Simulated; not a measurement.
# MnSb (Fm-3m): equation of state

Aim: energy against volume of MnSb in PBE, for its equilibrium volume and stiffness.

All numbers are computed with an electronic-structure code; they aren't measurements. Logs are shortened: lines on timing, memory, paths and dates and some standing lists are left out, and cuts for length are marked.

### 1 The structure

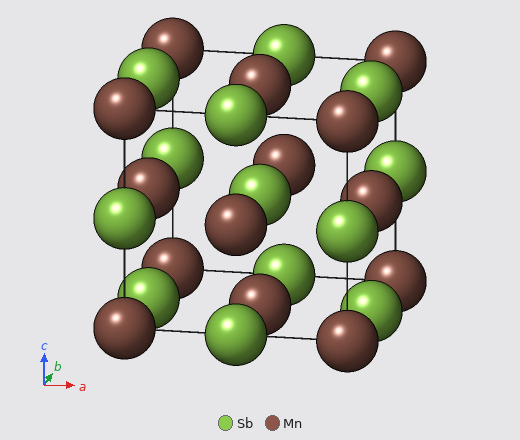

The structure, seen slightly off an axis (antimony green, manganese brown).

The cell comes from a database or a generator and needn't be the stable form of this composition.

### 2 Single point, PBE, collinear spin, ferromagnetic start, 20.52 Å³/atom (volume scaled by 0.94)

input.yaml

```yaml
crystal:
  lattice:
    - [0.0, 2.7379588472, 2.7379588472]
    - [2.7379588472, 0.0, 2.7379588472]
    - [2.7379588472, 2.7379588472, 0.0]
  atoms:
    - { symbol: Sb, position: [0.5, 0.5, 0.5] }
    - { symbol: Mn, position: [0.0, 0.0, 0.0], spin: 4.0 }
hamiltonian:
  xc: pbe
  pseudopotentials: { kind: paw }
magnetization:
  spin_polarized: true
kpoints:
  mp_grid: { grid: [8, 8, 8] }
scf:
  occupations: { method: fermi_dirac, width: 0.05 }
output:
  forces: true
  stress: true
  eigenvalues: true
  write_density: true
  write_potential: true
  elf: true
  volumetric_format: npy
```

Potentials or basis: built-in PAW.

Started as:

```
$ dft run input.yaml --threads 2 --pin off --max-ram 5120MiB --backend cpu --events-out ev --progress --plain --runs-dir out
```

Standard output:

```text
Warning: RAYON_NUM_THREADS=2 ignored (pool sized by the plan → 2); use --threads N
Engine: dft, aarch64-unknown-linux-gnu
Pseudopotentials: kind: paw
Pseudopotential: Sb, paw, valence charge 15, recommended cutoff 420 eV (normal), Sb.paw
Pseudopotential: Mn, paw, valence charge 15, recommended cutoff 420 eV (normal), Mn.paw
Functional definition: PBE
  parameter kappa = 0.804
  parameter beta = 0.06672455060314922
  exchange = pbe_x(kappa = kappa, mu = beta*pi^2/3)
  correlation = pbe_c(beta = beta)
Crystal: 2 atoms, lattice volume = 41.050 Å³
Basis set: ecut = 420 eV, 821 PW (Γ), exchange–correlation on 54×54×54 points (8 copies of the dense FFT grid, shifted against one another)
Bands: 21, of which v1, the nominal top of the filled ones, is band 15 counted from 1 (14 counted from 0)
Symmetry: 48 space group operations
Space group: Fm-3m (ITA 225), of the structure as read, at distance tolerance 3.4e-5 Å
Magnetic group: BNS 225.116 (UNI 1618), of the structure as read, at distance tolerance 3.4e-5 Å
k-points: 29 of 512
Non-local potential: Sb, projectors of the file, l = 0: 2, l = 1: 2, l = 2: 2, l = 3: 2
Non-local potential: Mn, projectors of the file, l = 0: 3, l = 1: 2, l = 2: 3, l = 3: 1
PAW form: soft (Blöchl's): semilocal exchange-correlation on the pseudo side does not see the compensation charge
PAW one-centre angular grid: Sb, 590 points (default); XC on 64 Gauss nodes
PAW one-centre angular grid: Mn, 590 points (default); XC on 64 Gauss nodes
Initial density: superposition of atomic densities (chi_scale 0.1, normalization cell)
Starting moments: Σ|m| = 4 μB on 1 of 2 sites
Initial wavefunctions: pseudopotential atomic-orbital guess
Functional: x = pbe(κ = 0.804, μ = 0.2195149727645171), c = pbe(β = 0.06672455060314922)
iter 1 solved again at ethr=1.96e-4 eV; its pass at ethr=3.10e-3 eV (dr2=5.89e-2 eV) is discarded
SCF iter   1: F=—  HF=-10382.413537 eV  |F-HF|=—  |Δ(HF+E_count)|=         —  Δρ=1.26e-2 (↑1.16e-2 ↓1.26e-2)  dr2=5.94e-2  dr2_m=3.07e-2  M=3.812 μB ∫|m|=4.061 μB  β_m=0.30  ethr=1.96e-4  ⟨swp⟩=1.2  Hψ=6836  notcnv=0
Mixer restart at iter 1: flushing history
preconditioner: auto → Kerker (q_TF=auto, 2.589 Å⁻¹)  [metal: Δε(μ)=0.044 eV  Ē_g=7.940 eV  σ=0.050 eV  W_gap=0.21  n_scr=14 (ndim 8)  ℏωp=20.1 eV  f_vac=0.000  D(μ)=0.89/eV (n_scr^D=0)]
spin=Collinear: Kerker preconditioning applied to the charge; magnetization (m = ρ↑ − ρ↓) channel mixes plain (no charge-response kernel on spin).
SCF iter   2: F=—  HF=-10382.599789 eV  |F-HF|=—  |Δ(HF+E_count)|=   1.86e-1  Δρ=1.02e-2 (↑1.02e-2 ↓9.99e-3)  dr2=6.83e-2  dr2_m=1.60e-2  M=3.798 μB ∫|m|=4.059 μB  β_m=0.65  ethr=1.96e-4  ⟨swp⟩=2.0  Hψ=1550  notcnv=0
SCF iter   3: F=—  HF=-10382.876172 eV  |F-HF|=—  |Δ(HF+E_count)|=         —  Δρ=9.27e-3 (↑5.53e-3 ↓9.27e-3)  dr2=9.40e-2  dr2_m=4.19e-3  M=3.749 μB ∫|m|=4.029 μB  β_m=0.65  ethr=1.96e-4  ⟨swp⟩=3.5  Hψ=2514  notcnv=0
Mixer restart at iter 3: flushing history
SCF iter   4: F=—  HF=-10382.984675 eV  |F-HF|=—  |Δ(HF+E_count)|=   1.09e-1  Δρ=5.35e-3 (↑3.91e-3 ↓5.35e-3)  dr2=2.25e-2  dr2_m=4.83e-3  M=3.732 μB ∫|m|=4.006 μB  β_m=0.82  ethr=1.96e-4  ⟨swp⟩=2.5  Hψ=2131  notcnv=0  defer=7
SCF iter   5: F=—  HF=-10382.997507 eV  |F-HF|=—  |Δ(HF+E_count)|=   1.28e-2  Δρ=2.57e-3 (↑2.57e-3 ↓2.09e-3)  dr2=1.16e-2  dr2_m=5.80e-5  M=3.729 μB ∫|m|=4.001 μB  β_m=0.77  ethr=7.51e-5  ⟨swp⟩=2.0  Hψ=2125  notcnv=0  defer=15
SCF iter   6: F=—  HF=-10382.991955 eV  |F-HF|=—  |Δ(HF+E_count)|=   5.55e-3  Δρ=2.25e-3 (↑2.25e-3 ↓2.19e-3)  dr2=5.78e-3  dr2_m=3.20e-5  M=3.731 μB ∫|m|=3.998 μB  β_m=0.88  ethr=3.87e-5  ⟨swp⟩=2.1  Hψ=2394  notcnv=0  defer=17
SCF iter   7: F=—  HF=-10382.994689 eV  |F-HF|=—  |Δ(HF+E_count)|=   2.73e-3  Δρ=6.35e-4 (↑4.35e-4 ↓6.35e-4)  dr2=3.45e-4  dr2_m=1.44e-5  M=3.736 μB ∫|m|=4.006 μB  β_m=0.94  ethr=1.93e-5  ⟨swp⟩=2.0  Hψ=1968  notcnv=0  defer=23
SCF iter   8: F=—  HF=-10382.995341 eV  |F-HF|=—  |Δ(HF+E_count)|=   6.52e-4  Δρ=2.13e-4 (↑1.30e-4 ↓2.13e-4)  dr2=3.95e-5  dr2_m=1.64e-6  M=3.739 μB ∫|m|=4.009 μB  β_m=0.97  ethr=1.15e-6  ⟨swp⟩=2.2  Hψ=1698  notcnv=0  defer=23
SCF iter   9: F=—  HF=-10382.995401 eV  |F-HF|=—  |Δ(HF+E_count)|=   6.03e-5  Δρ=4.11e-5 (↑4.11e-5 ↓3.67e-5)  dr2=2.71e-6  dr2_m=2.39e-8  M=3.740 μB ∫|m|=4.010 μB  β_m=0.91  ethr=1.32e-7  ⟨swp⟩=2.2  Hψ=1644  notcnv=0  defer=23
SCF iter  10: F=—  HF=-10382.995401 eV  |F-HF|=—  |Δ(HF+E_count)|=   3.33e-7  Δρ=2.14e-5 (↑9.85e-6 ↓2.14e-5)  dr2=1.68e-7  dr2_m=7.55e-8  M=3.740 μB ∫|m|=4.011 μB  β_m=0.96  ethr=9.02e-9  ⟨swp⟩=2.0  Hψ=1870  notcnv=0  defer=23
SCF iter  11: F=—  HF=-10382.995401 eV  |F-HF|=—  |Δ(HF+E_count)|=   2.29e-7  Δρ=7.23e-6 (↑2.75e-6 ↓7.23e-6)  dr2=4.54e-8  dr2_m=2.27e-9  M=3.740 μB ∫|m|=4.011 μB  β_m=0.98  ethr=5.61e-10  ⟨swp⟩=2.0  Hψ=1518  notcnv=0  defer=23
SCF iter  12: F=-10382.995401 eV  HF=-10382.995401 eV  |F-HF|=4.80e-9  |Δ(HF+E_count)|=   1.03e-8  Δρ=2.06e-6 (↑1.55e-6 ↓2.06e-6)  dr2=5.54e-9  dr2_m=4.85e-11  M=3.740 μB ∫|m|=4.011 μB  ethr=1.51e-10  ⟨swp⟩=7.2  Hψ=6665  notcnv=0
SCF 1 converged in 12 iterations: F = -10382.995401 eV  dr2 = 5.54e-9
SCF converged after 12 iterations
Magnetization: 3.7398 μB (16.8699 up, 13.1301 down)
Absolute magnetization: 4.0163 μB (∫|ρ↑−ρ↓|, with the PAW one-centre terms)
Spin contamination: 0.1435 ħ² per cell (⟨S²⟩ above its minimum at these occupations)
Per-site moments (μB) at R_I (Å): [(-0.07739480295406337, 1.12940802447), (3.6638767214623646, 1.12940802447)]
Free energy (F): -10382.995401 eV
Harris-Foulkes:  -10382.995401 eV  (|F-HF|=4.80e-9)
Internal energy: -10382.987134 eV  (E = F + TS)
E sigma→0 (E₀):  -10382.991268 eV
Entropy (-TS):   -0.008267 eV (-4.134 meV/atom)
Fermi energy:    12.968864 eV
--- Per-component energies (eV) ---
  E_band       = -396.219530
  E_kinetic    = 511.198023
  E_local      = -3556.462359  (includes V_loc(G=0)·N_el)
  E_nonlocal   = 612.429233
  E_hartree    = 1540.416127
  E_xc         = -251.197450
  E_vxc        = -240.611967  (∫ρ·V_xc dr)
  E_paw        = -5881.899668  (= ΣΔE_a)
  E_vpaw       = -803.600778  (= ΣTr[D̂ρ^β])
  E_aug_tail   = -0.000011  (compensation charges beyond the density's cutoff)
  E_ewald      = -3357.471030
  E_smearing   = -0.008267  (= −TS)
  E_closure    = -0.000000  (closes the sum)
  Σ components = -10382.995401   (vs F -10382.995401, Δ=0.00e0)
--- Forces (eV/Å), atoms counted from 1 ---
  atom   1  Sb     0.00000000    -0.00000000    -0.00000000
  atom   2  Mn    -0.00000000     0.00000000     0.00000000
  max |Σ_I F_I| component: 7.77e-29 eV/Å
--- Stress (GPa, compression-positive) ---
        3.841435       0.000000       0.000000
        0.000000       3.841435       0.000000
       -0.000000      -0.000000       3.841435
  P = ⅓ Tr σ = 3.8414 GPa (38.414 kbar)
--- Band table (eV; the first three rows and the last of 58) ---
  k-point 0 ↑: bands = ["-68.4529", "-37.2123", "-37.2123", "-37.2123", "-15.8814", "-15.8814", "-15.8477", "-15.8477", "-15.8477", "1.0236", "9.8986", "9.8986", "9.8986", "10.1873", "10.1873", "14.3913", "14.3913", "14.3913", "18.6593", "21.0665", "21.5096"]
  k-point 1 ↑: bands = ["-68.4529", "-37.2130", "-37.2125", "-37.2125", "-15.8804", "-15.8804", "-15.8470", "-15.8459", "-15.8459", "1.2445", "9.7571", "9.8768", "9.8768", "10.0804", "10.0804", "13.0843", "14.6077", "14.6077", "19.1797", "20.5397", "21.2616"]
  k-point 2 ↑: bands = ["-68.4528", "-37.2146", "-37.2129", "-37.2129", "-15.8785", "-15.8785", "-15.8452", "-15.8412", "-15.8412", "1.8835", "9.0364", "9.5680", "9.5680", "10.1420", "10.1420", "11.4047", "15.1075", "15.1075", "18.2302", "19.8220", "19.8220"]
  k-point 28 ↓: bands = ["-64.5644", "-33.3995", "-33.3995", "-33.3986", "-15.8968", "-15.8846", "-15.8613", "-15.8613", "-15.8460", "3.9975", "9.1106", "9.1106", "9.8549", "13.6195", "13.8990", "13.8990", "14.1455", "14.2568", "20.1088", "20.6192", "21.5529"]
```

Wall time 2.4 s (2 threads of Arm Neoverse V2, shared host); peak memory 0.34 GiB.

Results:

```yaml
Free_energy: -10382.9954 eV
Pressure: 3.8 GPa
Band_gap_on_the_k_mesh: none (metal or under the smearing width)
Net_moment: 3.74 μB per cell
Absolute_moment: 4.02 μB per cell
Site_moments: Sb -0.08; Mn +3.66 μB
```

Caveat: only a ferromagnetic start was run, and an antiferromagnetic order may lie lower in energy.

### 3 Single point, PBE, collinear spin, ferromagnetic start, 20.96 Å³/atom (volume scaled by 0.96)

input.yaml

```yaml
crystal:
  lattice:
    - [0.0, 2.7572408829, 2.7572408829]
    - [2.7572408829, 0.0, 2.7572408829]
    - [2.7572408829, 2.7572408829, 0.0]
  atoms:
    - { symbol: Sb, position: [0.5, 0.5, 0.5] }
    - { symbol: Mn, position: [0.0, 0.0, 0.0], spin: 4.0 }
hamiltonian:
  xc: pbe
  pseudopotentials: { kind: paw }
magnetization:
  spin_polarized: true
kpoints:
  mp_grid: { grid: [8, 8, 8] }
scf:
  occupations: { method: fermi_dirac, width: 0.05 }
output:
  forces: true
  stress: true
  eigenvalues: true
```

Potentials or basis: built-in PAW.

Started as:

```
$ dft run input.yaml --threads 2 --pin off --max-ram 5120MiB --backend cpu --events-out ev --progress --plain --runs-dir out
```

It took 2 s on 2 threads of Arm Neoverse V2, shared host; peak memory 0.34 GiB.

It converged, with:

```yaml
Free_energy: -10383.0119 eV
Pressure: 2.3 GPa
Band_gap_on_the_k_mesh: none (metal or under the smearing width)
Net_moment: 3.78 μB per cell
Absolute_moment: 4.07 μB per cell
Site_moments: Sb -0.08; Mn +3.71 μB
```

Caveat: only a ferromagnetic start was run, and an antiferromagnetic order may lie lower in energy.

### 4 Single point, PBE, collinear spin, ferromagnetic start, 21.40 Å³/atom (volume scaled by 0.98)

Edit input.yaml of step 3 so:

```diff
@@ -2,5 +2,5 @@
   lattice:
-    - [0.0, 2.7572408829, 2.7572408829]
-    - [2.7572408829, 0.0, 2.7572408829]
-    - [2.7572408829, 2.7572408829, 0.0]
+    - [0.0, 2.7762569381, 2.7762569381]
+    - [2.7762569381, 0.0, 2.7762569381]
+    - [2.7762569381, 2.7762569381, 0.0]
   atoms:
```

Started as:

```
$ dft run input.yaml --threads 2 --pin off --max-ram 5120MiB --backend cpu --events-out ev --progress --plain --runs-dir out
```

It took 1.9 s on 2 threads of Arm Neoverse V2, shared host; peak memory 0.34 GiB.

Results (log left out):

```yaml
Free_energy: -10383.0205 eV
Pressure: 0.9 GPa
Band_gap_on_the_k_mesh: none (metal or under the smearing width)
Net_moment: 3.82 μB per cell
Absolute_moment: 4.12 μB per cell
Site_moments: Sb -0.09; Mn +3.76 μB
```

Caveat: only a ferromagnetic start was run, and an antiferromagnetic order may lie lower in energy.

### 5 Single point, PBE, collinear spin, ferromagnetic start, 21.83 Å³/atom

Edit input.yaml of step 4 so:

```diff
@@ -2,5 +2,5 @@
   lattice:
-    - [0.0, 2.7762569381, 2.7762569381]
-    - [2.7762569381, 0.0, 2.7762569381]
-    - [2.7762569381, 2.7762569381, 0.0]
+    - [0.0, 2.795016, 2.795016]
+    - [2.795016, 0.0, 2.795016]
+    - [2.795016, 2.795016, 0.0]
   atoms:
```

Started as:

```
$ dft run input.yaml --threads 2 --pin off --max-ram 5120MiB --backend cpu --events-out ev --progress --plain --runs-dir out
```

Wall time 1.9 s (2 threads of Arm Neoverse V2, shared host); peak memory 0.34 GiB.

The run converged. Its results:

```
Free energy            : -10383.0218 eV
Pressure               : -0.4 GPa
Band gap on the k mesh : none (metal or under the smearing width)
Net moment             : 3.85 μB per cell
Absolute moment        : 4.17 μB per cell
Site moments           : Sb -0.10; Mn +3.81 μB
```

Caveat: only a ferromagnetic start was run, and an antiferromagnetic order may lie lower in energy.

### 6 Single point, PBE, collinear spin, ferromagnetic start, 22.27 Å³/atom (volume scaled by 1.02)

Edit input.yaml of step 5 so:

```diff
@@ -2,5 +2,5 @@
   lattice:
-    - [0.0, 2.795016, 2.795016]
-    - [2.795016, 0.0, 2.795016]
-    - [2.795016, 2.795016, 0.0]
+    - [0.0, 2.8135265792, 2.8135265792]
+    - [2.8135265792, 0.0, 2.8135265792]
+    - [2.8135265792, 2.8135265792, 0.0]
   atoms:
```

Potentials or basis: built-in PAW.

Started as:

```
$ dft run input.yaml --threads 2 --pin off --max-ram 5120MiB --backend cpu --events-out ev --progress --plain --runs-dir out
```

It took 1.9 s on 2 threads of Arm Neoverse V2, shared host; peak memory 0.34 GiB.

It converged, with:

| Quantity | Value |
| --- | --- |
| Free energy | -10383.0165 eV |
| Pressure | -1.5 GPa |
| Band gap on the k mesh | none (metal or under the smearing width) |
| Net moment | 3.87 μB per cell |
| Absolute moment | 4.22 μB per cell |
| Site moments | Sb -0.10; Mn +3.85 μB |

Caveat: only a ferromagnetic start was run, and an antiferromagnetic order may lie lower in energy.

### 7 Single point, PBE, collinear spin, ferromagnetic start, 22.71 Å³/atom (volume scaled by 1.04)

Edit input.yaml of step 6 so:

```diff
@@ -2,5 +2,5 @@
   lattice:
-    - [0.0, 2.8135265792, 2.8135265792]
-    - [2.8135265792, 0.0, 2.8135265792]
-    - [2.8135265792, 2.8135265792, 0.0]
+    - [0.0, 2.8317967442, 2.8317967442]
+    - [2.8317967442, 0.0, 2.8317967442]
+    - [2.8317967442, 2.8317967442, 0.0]
   atoms:
```

Started as:

```
$ dft run input.yaml --threads 2 --pin off --max-ram 5120MiB --backend cpu --events-out ev --progress --plain --runs-dir out
```

Wall time 2 s (2 threads of Arm Neoverse V2, shared host); peak memory 0.34 GiB.

It converged, with:

```yaml
Free_energy: -10383.0055 eV
Pressure: -2.5 GPa
Band_gap_on_the_k_mesh: none (metal or under the smearing width)
Net_moment: 3.90 μB per cell
Absolute_moment: 4.26 μB per cell
Site_moments: Sb -0.11; Mn +3.88 μB
```

Caveat: only a ferromagnetic start was run, and an antiferromagnetic order may lie lower in energy.

### 8 Single point, PBE, collinear spin, ferromagnetic start, 23.15 Å³/atom (volume scaled by 1.06)

Edit input.yaml of step 7 so:

```diff
@@ -2,5 +2,5 @@
   lattice:
-    - [0.0, 2.8317967442, 2.8317967442]
-    - [2.8317967442, 0.0, 2.8317967442]
-    - [2.8317967442, 2.8317967442, 0.0]
+    - [0.0, 2.8498341525, 2.8498341525]
+    - [2.8498341525, 0.0, 2.8498341525]
+    - [2.8498341525, 2.8498341525, 0.0]
   atoms:
```

Potentials or basis: built-in PAW.

Started as:

```
$ dft run input.yaml --threads 2 --pin off --max-ram 5120MiB --backend cpu --events-out ev --progress --plain --runs-dir out
```

Standard output:

```text
Warning: RAYON_NUM_THREADS=2 ignored (pool sized by the plan → 2); use --threads N
Engine: dft, aarch64-unknown-linux-gnu
Pseudopotentials: kind: paw
Pseudopotential: Sb, paw, valence charge 15, recommended cutoff 420 eV (normal), Sb.paw
Pseudopotential: Mn, paw, valence charge 15, recommended cutoff 420 eV (normal), Mn.paw
Functional definition: PBE
  parameter kappa = 0.804
  parameter beta = 0.06672455060314922
  exchange = pbe_x(kappa = kappa, mu = beta*pi^2/3)
  correlation = pbe_c(beta = beta)
Crystal: 2 atoms, lattice volume = 46.290 Å³
[... 52 lines left out ...]
  E_paw        = -5882.055416  (= ΣΔE_a)
  E_vpaw       = -803.787306  (= ΣTr[D̂ρ^β])
  E_aug_tail   = -0.000011  (compensation charges beyond the density's cutoff)
  E_ewald      = -3225.667536
  E_smearing   = -0.006430  (= −TS)
  E_closure    = 0.000000  (closes the sum)
  Σ components = -10382.989315   (vs F -10382.989315, Δ=0.00e0)
--- Forces (eV/Å), atoms counted from 1 ---
  atom   1  Sb     0.00000000    -0.00000000     0.00000000
  atom   2  Mn    -0.00000000     0.00000000     0.00000000
  max |Σ_I F_I| component: 3.54e-29 eV/Å
--- Stress (GPa, compression-positive) ---
       -3.428827       0.000000       0.000000
        0.000000      -3.428827      -0.000000
        0.000000       0.000000      -3.428827
  P = ⅓ Tr σ = -3.4288 GPa (-34.288 kbar)
--- Band table (eV; the first three rows and the last of 58) ---
  k-point 0 ↑: bands = ["-70.5345", "-39.2836", "-39.2836", "-39.2836", "-17.6392", "-17.6392", "-17.6163", "-17.6163", "-17.6163", "-0.1011", "7.9925", "7.9925", "7.9925", "8.2329", "8.2329", "12.2376", "12.2376", "12.2376", "15.2907", "19.1110", "19.1110"]
  k-point 1 ↑: bands = ["-70.5345", "-39.2839", "-39.2837", "-39.2837", "-17.6387", "-17.6387", "-17.6159", "-17.6153", "-17.6153", "0.0919", "7.8950", "7.9822", "7.9822", "8.1479", "8.1479", "10.9291", "12.4034", "12.4034", "16.1614", "18.1354", "18.7940"]
  k-point 2 ↑: bands = ["-70.5344", "-39.2848", "-39.2839", "-39.2839", "-17.6378", "-17.6378", "-17.6148", "-17.6125", "-17.6125", "0.6452", "7.3508", "7.7555", "7.7555", "8.1841", "8.1841", "9.3018", "12.8019", "12.8019", "15.8018", "17.4117", "17.4117"]
  k-point 28 ↓: bands = ["-66.4010", "-35.2270", "-35.2270", "-35.2264", "-17.6618", "-17.6547", "-17.6373", "-17.6373", "-17.6282", "2.3133", "7.6748", "7.6748", "8.2604", "11.7467", "12.0933", "12.0933", "12.2771", "12.3131", "17.3019", "18.0311", "19.1781"]
```

It took 2 s on 2 threads of Arm Neoverse V2, shared host; peak memory 0.35 GiB.

What came out:

```yaml
Free_energy: -10382.9893 eV
Pressure: -3.4 GPa
Band_gap_on_the_k_mesh: none (metal or under the smearing width)
Net_moment: 3.93 μB per cell
Absolute_moment: 4.30 μB per cell
Site_moments: Sb -0.12; Mn +3.92 μB
```

Caveat: only a ferromagnetic start was run, and an antiferromagnetic order may lie lower in energy.

### 9 Equation of state, PBE, collinear spin, ferromagnetic start

Potentials or basis: built-in PAW.

No new run: the results of the series are fitted here.

Results:

- Equilibrium volume: 21.70 Å³/atom
- Bulk modulus: 61 GPa
- Pressure derivative of the bulk modulus: 4.4

Energy against volume, from the lowest point:
```csv
volume (Å³/atom),energy (meV/atom)
20.525,13.17
20.962,4.90
21.398,0.65
21.835,0.00
22.272,2.61
22.708,8.10
23.145,16.22
```

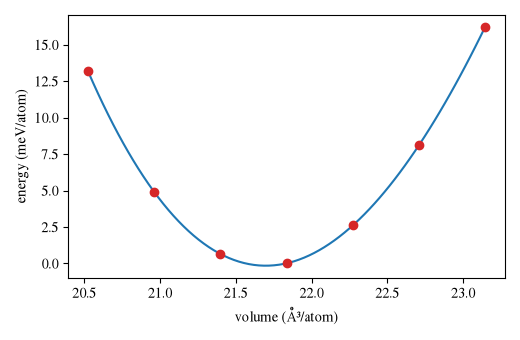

Energy against volume with the fitted curve.
